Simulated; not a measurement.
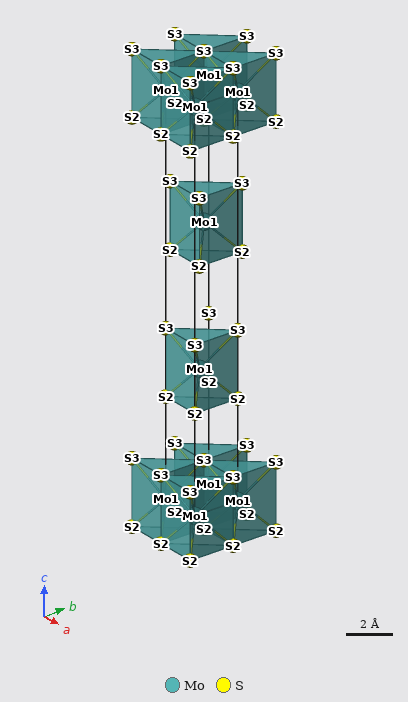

Figure 1. The structure as given in the input (polyhedral view of the cell 3 times as large as that of the calculation, set on its symmetry axes, seen slightly off an axis; polyhedra are completed across the faces of the cell; atoms are numbered from 1 in the order of the input).

**MoS₂: a changed input and its effect**

System: MoS₂ (R3m, 3 atoms in the cell).
Method of run 1: DFT LDA, scalar-relativistic, plane waves, PAW, no spin polarisation.

The structure derives from an entry of the Crystallography Open Database. Text and figures count atoms from 1; the logs count them from 0 in places.

**Input, run 1**
```yaml
crystal:
  lattice:
    - [-1.58, 2.7366402759, 0.0]
    - [-3.16, 0.0, 0.0]
    - [-1.58, 0.9122134253, 6.15]
  atoms:
    - { symbol: Mo, position: [0.0, 0.0, 0.0] }
    - { symbol: S, position: [0.75, 0.75, 0.75] }
    - { symbol: S, position: [0.583, 0.583, 0.251] }
basis:
  ecutwfc: 500
  fft_grid_basis: typed
kpoints:
  mp_grid: { grid: [12, 12, 10] }
hamiltonian:
  xc: lda
  pseudopotentials: { kind: paw }
scf:
  occupations: { method: gaussian, width: 0.05 }
output:
  forces: true
  stress: true
  eigenvalues: true
  bader: true
  write_density: true
  volumetric_format: npy
  elf: true
```

Launched with:
```bash
dft run input.yaml --threads 2 --pin off --max-ram 4096MiB --backend cpu --events-out ev --progress --plain --runs-dir out
```

Hardware: 2 threads of Arm Neoverse N1, 98 GiB of memory available, shared host.

**Output, shortened to warnings, some set-up lines, iterations and results (run 1)**
```
Warning: crystal.symmetry: narrowed to the stabiliser of the k-point mesh — unitary ops 6 → 2; excluded 4 operations that carry a point of the 12×12×10 mesh (shift [0, 0, 0]) off the mesh (the run samples exactly the mesh kpoints.mp_grid names, as under crystal.symmetry.detect: false, and its converged state has the mesh's symmetry, not the crystal's; ε∞, the Born charges and the force constants …
Basis set: ecut = 500 eV, 1349 PW (Γ)
Symmetry: 2 space group operations
k-points: 398 of 1440 (time reversal used)
Initial density: superposition of atomic densities (neutral atoms: chi_scale 0, normalization atom), corrected by the library's trained network
[...]
SCF iter   1: F=—  HF=-6584.871147 eV  |F-HF|=—  |Δ(HF+E_count)|=         —  Δρ=7.67e-3  dr2=1.63e-2  ethr=1.77e-3  ⟨swp⟩=6.0  Hψ=37100  notcnv=0
SCF iter   2: F=—  HF=-6584.875669 eV  |F-HF|=—  |Δ(HF+E_count)|=   4.52e-3  Δρ=5.76e-3  dr2=3.38e-2  ethr=6.27e-5  ⟨swp⟩=2.9  Hψ=15843  notcnv=0
SCF iter   3: F=—  HF=-6584.873034 eV  |F-HF|=—  |Δ(HF+E_count)|=   2.63e-3  Δρ=3.91e-3  dr2=1.46e-2  ethr=6.27e-5  ⟨swp⟩=2.0  Hψ=11126  notcnv=0
SCF iter   4: F=—  HF=-6584.871605 eV  |F-HF|=—  |Δ(HF+E_count)|=   1.43e-3  Δρ=1.74e-3  dr2=2.30e-3  ethr=5.62e-5  ⟨swp⟩=1.0  Hψ=6766  notcnv=0
SCF iter   5: F=—  HF=-6584.871356 eV  |F-HF|=—  |Δ(HF+E_count)|=   2.49e-4  Δρ=4.14e-4  dr2=1.16e-4  ethr=8.86e-6  ⟨swp⟩=1.3  Hψ=6904  notcnv=0
SCF iter   6: F=—  HF=-6584.871349 eV  |F-HF|=—  |Δ(HF+E_count)|=   6.40e-6  Δρ=1.12e-4  dr2=3.13e-6  ethr=4.46e-7  ⟨swp⟩=2.2  Hψ=8940  notcnv=0
SCF iter   7: F=—  HF=-6584.871350 eV  |F-HF|=—  |Δ(HF+E_count)|=   7.23e-8  Δρ=3.84e-5  dr2=1.62e-6  ethr=1.20e-8  ⟨swp⟩=2.0  Hψ=10348  notcnv=0
SCF iter   8: F=—  HF=-6584.871349 eV  |F-HF|=—  |Δ(HF+E_count)|=   1.93e-7  Δρ=1.24e-5  dr2=1.56e-7  ethr=6.24e-9  ⟨swp⟩=1.5  Hψ=8017  notcnv=0
SCF iter   9: F=-6584.871349 eV  HF=-6584.871349 eV  |F-HF|=7.21e-10  |Δ(HF+E_count)|=   2.26e-8  Δρ=1.27e-6  dr2=1.01e-9  ethr=3.85e-10  ⟨swp⟩=4.8  Hψ=22786  notcnv=0
SCF 1 converged in 9 iterations: F = -6584.871349 eV  dr2 = 1.01e-9
SCF converged after 9 iterations
Free energy (F): -6584.871349 eV
Harris-Foulkes:  -6584.871349 eV  (|F-HF|=7.21e-10)
Internal energy: -6584.871349 eV  (E = F + TS)
E sigma→0 (E₀):  -6584.871349 eV
Fermi energy:    11.297443 eV
--- Per-component energies (eV) ---
  E_band       = -159.493079
  E_kinetic    = 658.282307
  E_local      = -1997.379742  (includes V_loc(G=0)·N_el)
  E_nonlocal   = 206.319256
  E_hartree    = 768.661691
  E_xc         = -376.325773
  E_vxc        = -405.935726  (∫ρ·V_xc dr)
  E_paw        = -4226.805703  (= ΣΔE_a)
  E_vpaw       = -158.101201  (= ΣTr[D̂ρ^β])
  E_aug_tail   = 0.000002  (compensation charges beyond the density's cutoff)
  E_ewald      = -1618.402598
  E_core_change = 0.779211  (= ΣΔE_core)
  E_smearing   = -0.000000  (= −TS)
  E_closure    = 0.000000  (closes the sum)
  Σ components = -6584.871349   (vs F -6584.871349, Δ=0.00e0)
--- Forces (eV/Å), atoms counted from 1 ---
  atom   1  Mo     0.00000011    -0.00000007     0.08318999
  atom   2  S     -0.00000013     0.00000008    -0.08096666
  atom   3  S     -0.00000010     0.00000006    -0.00221657
  max |Σ_I F_I| component: 6.75e-6 eV/Å
--- Stress (GPa, compression-positive) ---
       -3.263602       0.000005       0.000004
        0.000005      -3.263596      -0.000002
        0.000004      -0.000002      -0.756394
  P = ⅓ Tr σ = -2.4279 GPa (-24.279 kbar)
--- Bader charges: 3 sites ---
  site symbol  charge [e]  shift [e]
     0     Mo      1.1649     0.0024
     1      S     -0.5825     0.0012
     2      S     -0.5824     0.0012
  estimated error of the sums over rays = 7.8e-4 e
```

Run 2 used a changed input.

**The two runs side by side**

```tsv
quantity	run 1	run 2
outcome	converged	converged
free energy per atom (eV)	−2194.9571	−2194.9220
gap on the mesh (eV)	0.86	0.81
pressure (GPa)	−2.43	−1.75
largest force (eV/Å)	0.083	1.441
SCF iterations	9	8
irreducible k-points	398	724
plane waves at Γ	1349	1349
wall time (shared host)	64 s	91 s
```

Which change of the input explains these differences?

The change (lines with − go, lines with + come):
```diff
-    - { symbol: S, position: [0.583, 0.583, 0.251] }
+    - { symbol: S, position: [0.6378117344, 0.5555941328, 0.251] }
-  elf: true
```

With the same functional and potentials, run 2 lies 35.1 meV per atom higher. The gap on the mesh goes from 0.86 to 0.81 eV. The pressure goes from −2.43 to −1.75 GPa. The largest force goes from 0.083 to 1.441 eV/Å. The SCF takes 8 iterations against 9. The irreducible k-points go from 398 to 724. On the same kind of shared host run 2 took about 1.4 times as long.

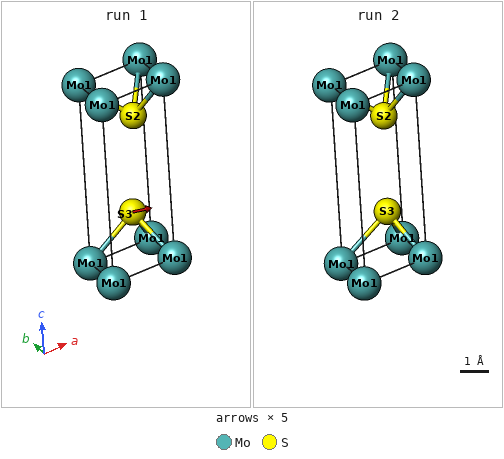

Figure 2. The two input geometries at one scale (ball-and-stick view of the cell of the calculation, seen slightly off an axis). The red arrows on the first give the shifts of the atoms relative to the cell, magnified 5 times. The atom that moves furthest is S3 (0.15 Å). Mo stays in place. The lattice vectors keep their values. Among the contacts that change: Mo1–S3 2.390 → 2.506 Å.

**Output, shortened to warnings, some set-up lines, iterations and results (run 2)**
```
Warning: crystal.symmetry: narrowed to the stabiliser of the k-point mesh — unitary ops 2 → 1; excluded 1 operation that carries a point of the 12×12×10 mesh (shift [0, 0, 0]) off the mesh (the run samples exactly the mesh kpoints.mp_grid names, as under crystal.symmetry.detect: false, and its converged state has the mesh's symmetry, not the crystal's; ε∞, the Born charges and the force constants …
Basis set: ecut = 500 eV, 1349 PW (Γ)
Symmetry: 1 space group operations
k-points: 724 of 1440 (time reversal used)
Initial density: superposition of atomic densities (neutral atoms: chi_scale 0, normalization atom), corrected by the library's trained network
[...]
SCF iter   1: F=—  HF=-6584.765935 eV  |F-HF|=—  |Δ(HF+E_count)|=         —  Δρ=7.64e-3  dr2=1.62e-2  ethr=1.77e-3  ⟨swp⟩=6.0  Hψ=67966  notcnv=0
SCF iter   2: F=—  HF=-6584.770642 eV  |F-HF|=—  |Δ(HF+E_count)|=   4.71e-3  Δρ=5.84e-3  dr2=3.57e-2  ethr=6.23e-5  ⟨swp⟩=2.8  Hψ=28454  notcnv=0
SCF iter   3: F=—  HF=-6584.767630 eV  |F-HF|=—  |Δ(HF+E_count)|=   3.01e-3  Δρ=3.86e-3  dr2=1.38e-2  ethr=6.23e-5  ⟨swp⟩=2.0  Hψ=20221  notcnv=0
SCF iter   4: F=—  HF=-6584.766268 eV  |F-HF|=—  |Δ(HF+E_count)|=   1.36e-3  Δρ=1.63e-3  dr2=2.01e-3  ethr=5.32e-5  ⟨swp⟩=1.0  Hψ=12308  notcnv=0
SCF iter   5: F=—  HF=-6584.766052 eV  |F-HF|=—  |Δ(HF+E_count)|=   2.16e-4  Δρ=3.61e-4  dr2=8.11e-5  ethr=7.74e-6  ⟨swp⟩=1.2  Hψ=12489  notcnv=0
SCF iter   6: F=—  HF=-6584.766051 eV  |F-HF|=—  |Δ(HF+E_count)|=   6.67e-7  Δρ=7.62e-5  dr2=6.49e-6  ethr=3.12e-7  ⟨swp⟩=2.4  Hψ=16084  notcnv=0
SCF iter   7: F=—  HF=-6584.766050 eV  |F-HF|=—  |Δ(HF+E_count)|=   8.65e-7  Δρ=2.17e-5  dr2=4.01e-7  ethr=2.49e-8  ⟨swp⟩=2.0  Hψ=17252  notcnv=0
SCF iter   8: F=-6584.766050 eV  HF=-6584.766050 eV  |F-HF|=9.82e-9  |Δ(HF+E_count)|=   4.26e-8  Δρ=7.18e-6  dr2=2.01e-8  ethr=3.85e-10  ⟨swp⟩=6.0  Hψ=55676  notcnv=0
SCF 1 converged in 8 iterations: F = -6584.766050 eV  dr2 = 2.01e-8
SCF converged after 8 iterations
Free energy (F): -6584.766050 eV
Harris-Foulkes:  -6584.766050 eV  (|F-HF|=9.82e-9)
Internal energy: -6584.766050 eV  (E = F + TS)
E sigma→0 (E₀):  -6584.766050 eV
Fermi energy:    11.274204 eV
--- Per-component energies (eV) ---
  E_band       = -159.482476
  E_kinetic    = 658.554683
  E_local      = -1998.859916  (includes V_loc(G=0)·N_el)
  E_nonlocal   = 206.409385
  E_hartree    = 769.281682
  E_xc         = -376.372164
  E_vxc        = -405.994096  (∫ρ·V_xc dr)
  E_paw        = -4226.847975  (= ΣΔE_a)
  E_vpaw       = -158.153902  (= ΣTr[D̂ρ^β])
  E_aug_tail   = -0.000001  (compensation charges beyond the density's cutoff)
  E_ewald      = -1617.710956
  E_core_change = 0.779211  (= ΣΔE_core)
  E_smearing   = -0.000000  (= −TS)
  E_closure    = 0.000000  (closes the sum)
  Σ components = -6584.766050   (vs F -6584.766050, Δ=0.00e0)
--- Forces (eV/Å), atoms counted from 1 ---
  atom   1  Mo     0.00000020     1.43343885    -0.14284795
  atom   2  S     -0.00000009    -0.08172692    -0.08674277
  atom   3  S     -0.00000028    -1.35169317     0.22963087
  max |Σ_I F_I| component: 4.02e-5 eV/Å
--- Stress (GPa, compression-positive) ---
       -1.206807       0.000006       0.000003
        0.000006      -4.414726      -5.682224
        0.000003      -5.682225       0.370932
  P = ⅓ Tr σ = -1.7502 GPa (-17.502 kbar)
--- Bader charges: 3 sites ---
  site symbol  charge [e]  shift [e]
     0     Mo      1.1627     0.0023
     1      S     -0.5829     0.0012
     2      S     -0.5798     0.0011
  estimated error of the sums over rays = 6.6e-4 e
```

For both runs: Warnings: the k-point mesh lowers the symmetry that the run can use.
